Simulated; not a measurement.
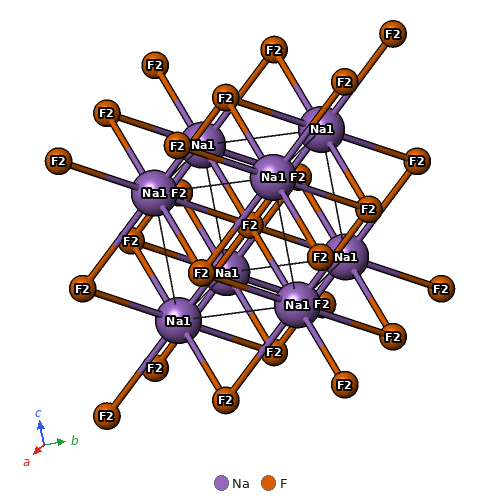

The system is NaF (Fm-3m, No. 225; 2 atoms in the cell); the picture shows the reference structure. 
- The cell is strained homogeneously, by one strain along x and y and another along z, with fractional coordinates fixed (x, y and z along the cube axes).
- The first coordinate is: strain along x and y; the second: strain along z.
- Grid: 5 × 5 points.
- All energies are given in meV/atom relative to the lowest grid point.
- The reference cell is the one listed in the database, not relaxed at this level.
- Computed with DFT LDA, scalar-relativistic, plane waves, PAW. Settings: cutoff 420 eV, k-mesh 8×8×8, gaussian smearing 0.05 eV, no spin polarisation.

Its coordinates:

```yaml
crystal:
  lattice:
    - [0.00000, 2.32330, 2.32330]
    - [2.32330, 0.00000, 2.32330]
    - [2.32330, 2.32330, 0.00000]
  atoms:
    - { symbol: Na, position: [0.00000, 0.00000, 0.00000] }
    - { symbol: F, position: [0.50000, 0.50000, 0.50000] }
```

Range: strain along x and y from −5.0 to 5.0 %; strain along z from −5.0 to 5.0 %.

Q: Predict the map.

A: The lowest grid point is at strain along x and y = −2.5 %, strain along z = −2.5 %. No other kind of well shows on this grid. The highest grid point, strain along x and y = 5.0 %, strain along z = 5.0 %, lies 102 meV/atom above the lowest. The gap on the k-mesh is 6.4 eV at the lowest point and runs from 5.2 to 6.8 eV over the map.

| strain along z ↓, strain along x and y → | −5.0 | −2.5 | 0.0 | 2.5 | 5.0 |
| --- | --- | --- | --- | --- | --- |
| 5.0 | 22 | 25 | 41 | 68 | 102 |
| 2.5 | 13 | 13 | 28 | 53 | 84 |
| 0.0 | 6 | 5 | 17 | 40 | 69 |
| −2.5 | 4 | 0 | 10 | 31 | 58 |
| −5.0 | 7 | 1 | 9 | 27 | 52 |

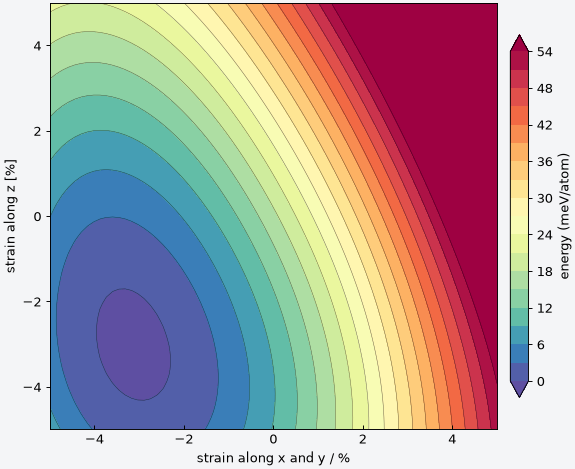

Drawn: filled contours, one colour for all values above the top of the scale. Between grid points the surface is interpolated.
